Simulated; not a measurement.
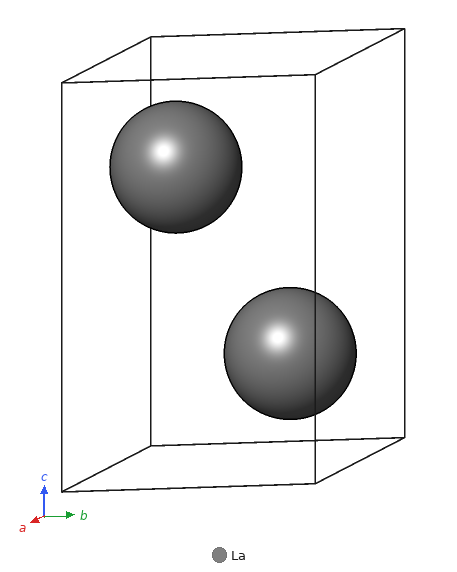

La, hexagonal close-packed (Mg type), space group P6₃/mmc (No. 194), a = 3.750 Å, b = 3.750 Å, c = 6.070 Å, α = 90.00°, β = 90.00°, γ = 120.00°. This spheres-only model is shown slightly off an axis. The edges of the conventional unit cell are marked. This one geometry was run with eight functionals. The cell is a structure as deposited in the Crystallography Open Database. This isn't the form of La at room conditions, which is double hcp.

Alike in all runs: unnamed code; potentials built-in PAW; cutoff 420 eV; k mesh 5 × 5 × 3 on the run's cell of 2 atoms; occupations fermi-dirac, width 0.05 eV; no spin polarisation; no spin-orbit coupling. All runs are metallic.

| level | pressure (GPa) |
| --- | --- |
| BLYP | 2.7 |
| revPBE | 1.5 |
| HSE06 | 1.4 |
| PBEsol | -1.6 |
| PBE | ? |
| LDA | -2.9 |
| PBE0 | 1.4 |
| RPBE | 1.9 |

Fill in the row of PBE.

Pressure 0.5 GPa. That is between PBEsol and PBE0 in pressure.

Order the levels by the equilibrium volume that these pressures point to, smallest first.

LDA (-2.9 GPa), PBEsol (-1.6 GPa), PBE (0.5 GPa), PBE0 and HSE06 (1.4 GPa), revPBE (1.5 GPa), RPBE (1.9 GPa), BLYP (2.7 GPa). A higher pressure at one volume points to a larger equilibrium volume, as long as the bulk moduli are alike; rows a few tenths of a GPa apart can't be told apart.

Notes on single rows: HSE06 and PBE0: the k mesh is coarse (spacing up to 0.39 Å⁻¹), so the values aren't converged, least of all with exact exchange.

Caveat: the k mesh is coarse (spacing up to 0.39 Å⁻¹), so the values aren't converged; rows whose functional differs from that of their potentials carry a shift in pressure and volume, which can reorder them.

Time and hardware: 8 timed runs behind this (inputs of 2 atoms) took 1.6 to 28 s of wall time each (median 1.7 s), on 2 threads of Arm Neoverse V1. Launch command: `dft run input.yaml --threads 2 --pin off --max-ram 5632MiB --backend cpu --events-out ev --progress --plain --runs-dir out`. The hosts were shared with other jobs. The program was a development build.
